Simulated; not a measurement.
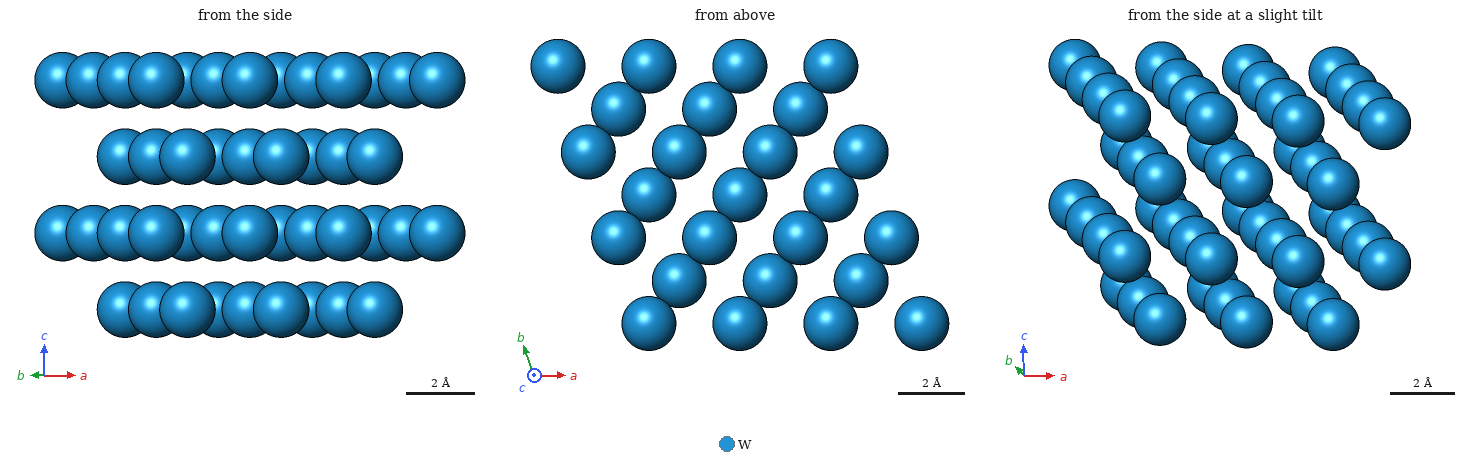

A spheres-only picture of a periodic slab, seen from the side, from above and from the side at a slight tilt. The surface normal points up in side views; the vacuum is left out. 3×3 cells are drawn in the plane, with atoms at the edges repeated.

The cell holds 4 W.

Question: What height do the atoms span?

Answer: About 7 Å from the lowest to the highest atom.

Question: Count the planes and say what each contains, starting at the top.

Answer: Four planes: W / W / W / W.

Provenance: a measured structure from the Crystallography Open Database. The crystal was then opened or pressed together across a cut. A calculation with the program used it as input.

At this level of theory the run's own cell isn't at rest (stretched, at -14 GPa and forces up to 1.2 eV/Å), so its distances can differ from those at equilibrium, the more so the softer the solid.

Cost: the PBEsol single point behind this (4 atoms in its input) needed 31 s of wall time on 2 threads of Arm Neoverse V1, with a peak memory of 0.8 GiB. The host was shared with other jobs. The program was a development build.
